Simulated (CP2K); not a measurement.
**ZnS: 6 runs along one coordinate**

System: ZnS (F-43m, 2 atoms in the cell).
Method: Kohn-Sham DFT of a periodic cell, LDA, GTH-PADE with UZH-TZVP basis, no spin polarisation (CP2K 2026.2).

The 6 runs differ only in the geometry, by an even scaling of the cell at fixed fractional positions. The structure derives from an entry of the Crystallography Open Database.

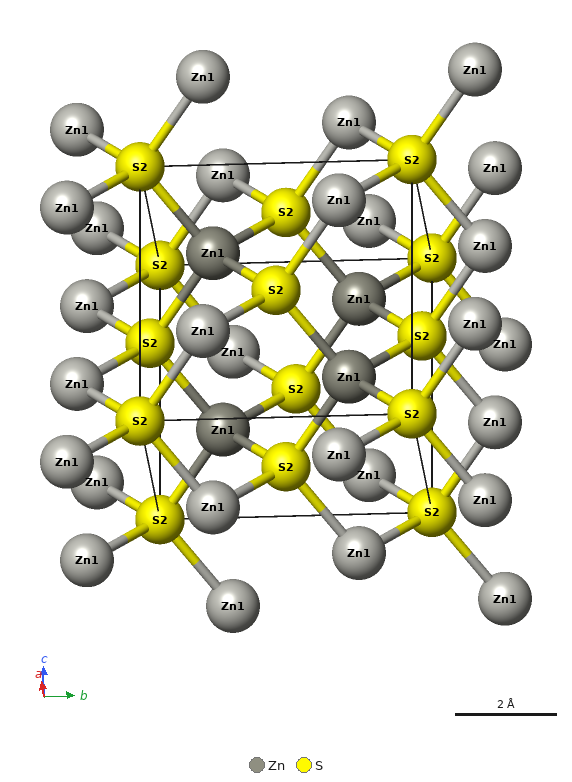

Figure 1. The structure of run 4 (ball-and-stick view of the cell 4 times as large as that of the calculation, set on its symmetry axes, seen at an oblique angle; neighbours outside the cell are drawn fainter; atoms are numbered from 1 in the order of the input).

### Input of run 4
```
&GLOBAL
  PROJECT zns_eos
  RUN_TYPE ENERGY_FORCE
  PRINT_LEVEL LOW
&END GLOBAL
&FORCE_EVAL
  METHOD QS
  STRESS_TENSOR ANALYTICAL
  &DFT
    BASIS_SET_FILE_NAME BASIS_MOLOPT_UZH
    POTENTIAL_FILE_NAME GTH_POTENTIALS
    WFN_RESTART_FILE_NAME previous-RESTART.kp
    &MGRID
      CUTOFF 450
      REL_CUTOFF 60
      NGRIDS 4
    &END MGRID
    &QS
      METHOD GPW
      EPS_DEFAULT 1.0E-9
    &END QS
    &KPOINTS
      SCHEME MONKHORST-PACK 9 9 9
      GAMMA_CENTERED T
      SYMMETRY T
      SYMMETRY_BACKEND SPGLIB
    &END KPOINTS
    &SCF
      SCF_GUESS RESTART
      EPS_SCF 1.0E-6
      MAX_SCF 100
      ADDED_MOS 10
      CHOLESKY OFF
      EPS_EIGVAL 1.0E-7
      &DIAGONALIZATION ON
        ALGORITHM STANDARD
      &END DIAGONALIZATION
      &MIXING ON
        METHOD BROYDEN_MIXING
        ALPHA 0.4
        BETA 1.5
        NBUFFER 8
      &END MIXING
      &SMEAR ON
        METHOD FERMI_DIRAC
        ELECTRONIC_TEMPERATURE [K] 116.045
      &END SMEAR
    &END SCF
    &XC
      &XC_FUNCTIONAL
        &LDA_X
        &END LDA_X
        &LDA_C_PW
        &END LDA_C_PW
      &END XC_FUNCTIONAL
    &END XC
    &PRINT
      &KPOINTS ON
      &END KPOINTS
      &MULLIKEN ON
      &END MULLIKEN
      &MO ON
        ENERGIES T
        OCCUPATION_NUMBERS T
        &EACH
          QS_SCF 0
        &END EACH
        ADD_LAST NUMERIC
      &END MO
    &END PRINT
  &END DFT
  &SUBSYS
    &CELL
      ABC 3.8465117767 3.8465117767 3.8465117767
      ALPHA_BETA_GAMMA 60.0000000005 59.9999999994 59.9999999995
      PERIODIC XYZ
    &END CELL
    &COORD
      SCALED
      Zn  0.7500000000 0.7500000000 0.7500000000
      S   0.0000000000 0.0000000000 0.0000000000
    &END COORD
    &KIND Zn
      BASIS_SET TZVP-MOLOPT-PBE-GTH-q12
      POTENTIAL GTH-PADE-q12
    &END KIND
    &KIND S
      BASIS_SET TZVP-MOLOPT-PBE-GTH-q6
      POTENTIAL GTH-PADE-q6
    &END KIND
    &PRINT
      &ATOMIC_COORDINATES ON
      &END ATOMIC_COORDINATES
      &CELL ON
      &END CELL
    &END PRINT
  &END SUBSYS
  &PRINT
    &FORCES ON
    &END FORCES
    &STRESS_TENSOR ON
    &END STRESS_TENSOR
  &END PRINT
&END FORCE_EVAL
```

Command:
```bash
OMP_NUM_THREADS=1 cp2k.psmp -i zns_eos.inp -o zns_eos.out
```

Lattice vectors (Å) and fractional positions of run 4:
```
   3.846512    0.000000    0.000000
   1.923256    3.331177    0.000000
   1.923256    1.110392    3.140664
Zn  0.750000  0.750000  0.750000
S   0.000000  0.000000  0.000000
```

Run 2 has the same physical settings and fractional positions; its lattice vectors (Å) are:
```
   3.769561    0.000000    0.000000
   1.884780    3.264535    0.000000
   1.884780    1.088178    3.077834
```

### Results, with one run withheld

```tsv
run	volume per atom (Å³)	free energy per atom, from the lowest run given (meV)	pressure (GPa)	gap on the mesh (eV)
1	18.543	0.00	0.56	2.07
2	18.938	?	?	?
3	19.332	5.99	−2.89	1.89
4	20.121	27.24	−5.63	1.71
5	20.516	42.56	−6.79	1.63
6	20.910	60.56	−7.81	1.55
```

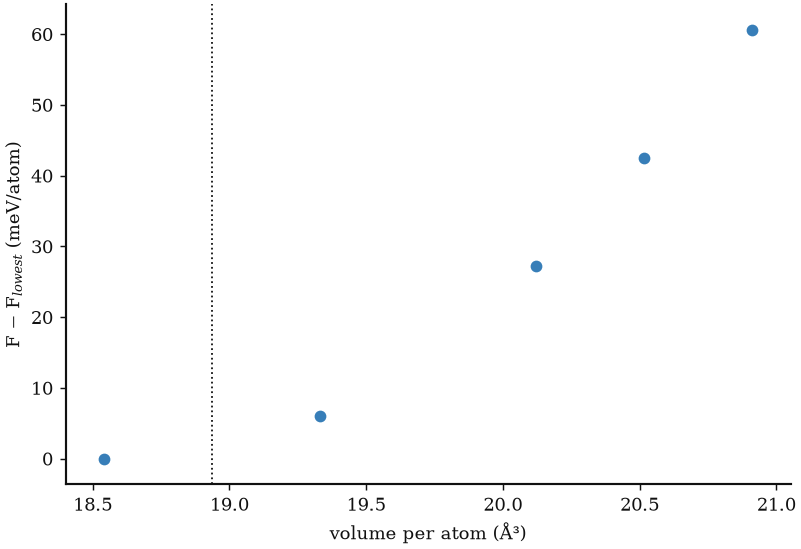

Figure 2. Free energy per atom of the runs given; the dotted line marks run 2.

Estimate the energy of run 2 from the others.

A cubic polynomial in V^(−2/3) (the Birch–Murnaghan form), fitted to the 5 runs given, misses them by at most 0.01 meV per atom. With x = V^(−2/3) − 0.13639 Å⁻², it reads F = 18.517 − 6501.4 x + 5.5826e+05 x² + 9.9682e+05 x³ (meV per atom). At run 2 it gives 0.87 meV per atom, and the run itself gives 0.84. The slope of the fit gives a pressure −dF/dV of −1.25 GPa there, and the run prints −1.26 GPa. The fit has its minimum at 18.664 Å³ per atom, where V d²F/dV² gives 88.7 GPa: the bulk modulus at this level, since symmetry fixes the shape and the positions. The gap on the mesh goes, without turning, from 2.07 eV in run 1 to 1.55 eV in run 6; run 2 has 1.98 eV. These are gaps of this functional on this mesh, which can miss the band edges; they aren't the measured gap.

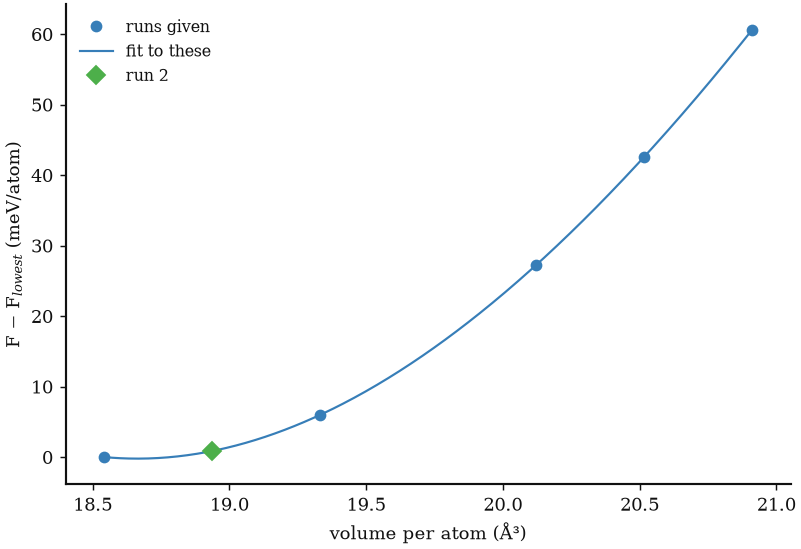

Figure 3. The fit and the withheld run.

### Some lines of the output (run 2)
```
[...]
 MO| Band gap:            0.149860 a.u.          4.077907 eV
 MO| Band gap:            0.182373 a.u.          4.962635 eV
 MO| Band gap:            0.215372 a.u.          5.860583 eV
 MO| Band gap:            0.211934 a.u.          5.767030 eV
 MO| Band gap:            0.203718 a.u.          5.543442 eV
 MO| Band gap:            0.211087 a.u.          5.743962 eV
 MO| Band gap:            0.216496 a.u.          5.891148 eV
 MO| Band gap:            0.215104 a.u.          5.853272 eV
 MO| Band gap:            0.178388 a.u.          4.854176 eV
 MO| Band gap:            0.172000 a.u.          4.680354 eV
 MO| Band gap:            0.212740 a.u.          5.788948 eV
 MO| Band gap:            0.228343 a.u.          6.213541 eV
 MO| Band gap:            0.237020 a.u.          6.449639 eV
 MO| Band gap:            0.250547 a.u.          6.817721 eV
```

Timing: 6 timed runs behind this (LDA single point; inputs of 2 atoms) needed 39 to 45 s of wall time each (median 41 s), on one thread of Arm Neoverse V2. The hosts were shared with other jobs, which can slow a run.
